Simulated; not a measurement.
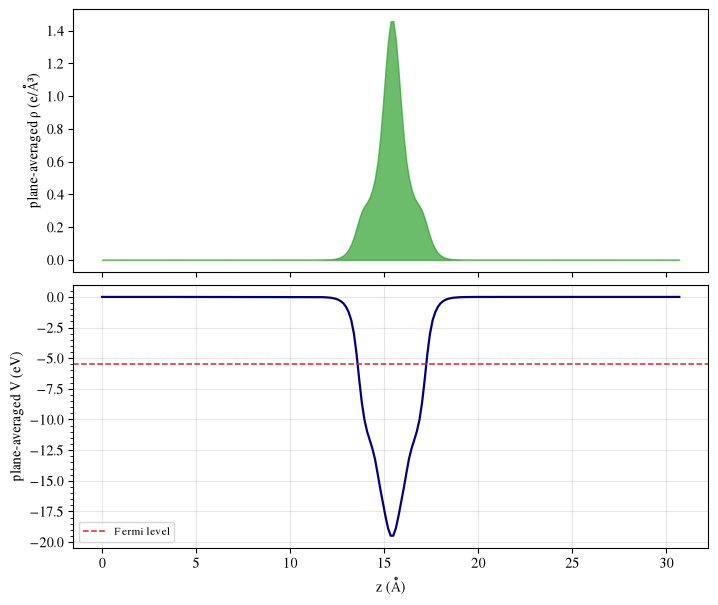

PtS2 (slab). Plane average of the electrostatic potential (local pseudopotential plus Hartree) felt by an electron and of the valence pseudo-density across the slab.

Theory: DFT PBE+D3(BJ), scalar-relativistic, plane waves, PAW.

**How far above the Fermi level of the calculation is the vacuum level?**

5.5 eV. The slab has a gap, so the Fermi level lies inside it and this isn't a work function in the metallic sense.

**How thick is the slab, and how wide the vacuum?**

The outermost nuclei are 2.4 Å apart, in 3 atomic planes; the empty part of the cell is 28.5 Å wide.

Timing: the PBE+D3(BJ) single point behind this (3 atoms in its input) took 7.4 s on one thread of Arm Neoverse V1, with a peak memory of 0.47 GiB. The host was shared, and the program was a development build.
